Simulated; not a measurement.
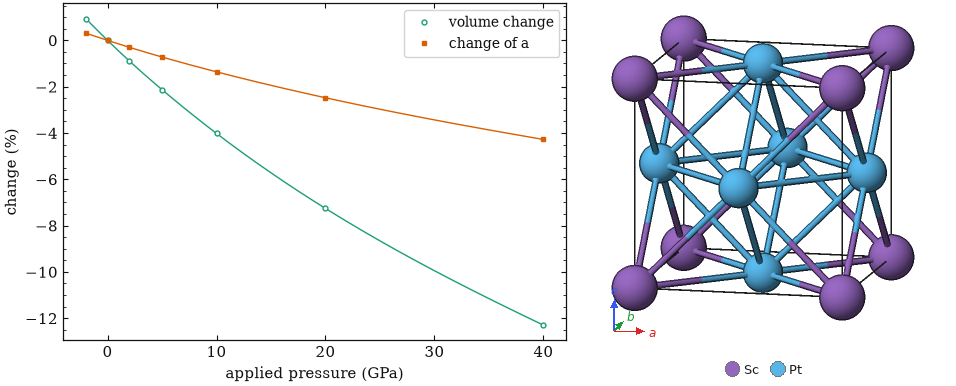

How it was computed, with an electronic-structure code: volume, enthalpy and cell of a crystal along a series of hydrostatic pressures at zero temperature, keeping its symmetry; changes are against the given cell; the k mesh follows the cell and the gap; plane waves with PAW datasets, Γ-centred k mesh. Level: r2SCAN, no spin polarisation.

- wave cutoff: 500 eV
- occupations: Gaussian
- k mesh at zero pressure: 10×10×10
- smearing width at zero pressure: 0.1 eV

Cell as given: a = 3.977 Å, b = 3.977 Å, c = 3.977 Å, α = 90.00°, β = 90.00°, γ = 90.00°; 4 atoms.

Caption: Volume change and change of a against applied pressure for ScPt₃, space group Pm-3m (No. 221). The conventional cell is drawn beside the plot.

The change of b equals the change of a; the change of c equals the change of a.

The volume change falls from 0.94 % at applied pressure −2 GPa to −12.30 % at 40 GPa. The change of a falls from 0.31 % at applied pressure −2 GPa to −4.28 % at 40 GPa. The solid is metallic at every point.

Cost: 7 timed runs behind this (inputs of 4 atoms) took 61 to 92 s of wall time each (median 80 s), on one thread of Arm Neoverse V1 or Intel Xeon Platinum 8259CL (Skylake/Cascade Lake). Of these: r2SCAN cell relaxation, 92 s. The hosts were shared with other jobs. The program was a development build.
